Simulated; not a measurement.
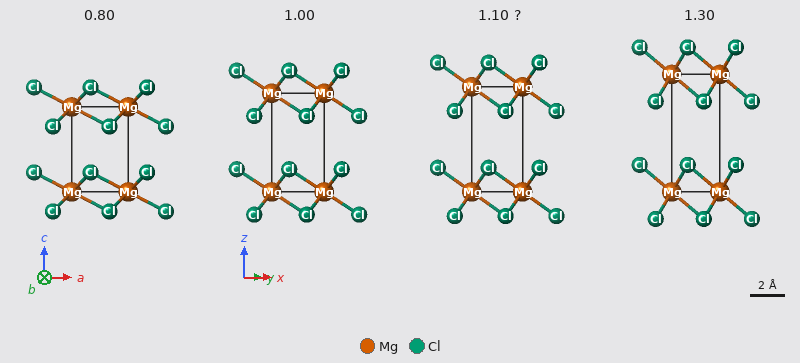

Crystalline MgCl₂ (P-3m1): the ratio of the cell's length along z to its lengths across, counted as 1 for the reference, is changed at fixed volume (a c/a path), with the atoms kept at their fractional coordinates. x, y and z are the Cartesian axes of the input. A ball-and-stick model of the cell of the calculation, seen along the b axis.

The calculation used DFT PBEsol, scalar-relativistic, plane waves, PAW. (plane-wave cutoff 420 eV; k-point mesh 9 × 9 × 4; occupations gaussian; smearing width 0.05 eV; no spin polarisation). Energies (free energies at the smearing named) are counted from the cell as listed in its source, which wasn't relaxed.

| axial ratio over its reference value | energy change (meV/atom) |
| --- | --- |
| 0.80 | 87.2 |
| 0.85 | 51.1 |
| 0.92 | 16.8 |
| 0.96 | 5.4 |
| 1.00 | 0.0 |
| 1.05 | 1.4 |
| 1.10 | ? |
| 1.20 | 59.1 |
| 1.30 | 141.8 |

Q: Fill in the missing row.

A: A straight line between the two neighbours gives 20.6 meV/atom. A cubic through the four nearest rows (1.00, 1.05, 1.20, 1.30) gives, with Lagrange weights, (−0.3333)(0.0) + (1.0667)(1.4) + (0.3333)(59.1) + (−0.0667)(141.8) = 11.7 meV/atom. The calculation gives 11.7 meV/atom, so the cubic is right to the digits shown and the straight line 8.9 meV/atom too high, as the curve bends upwards here.

The whole profile:

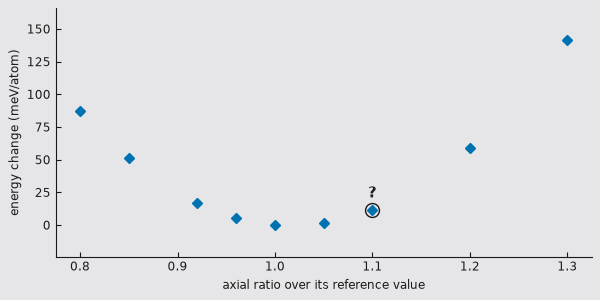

Time and hardware: 9 of the runs behind this (PBEsol single point; inputs of 3 atoms) took 2.1 to 2.2 s of wall time each (median 2.2 s), on one thread (processor not recorded). The program was a development build.
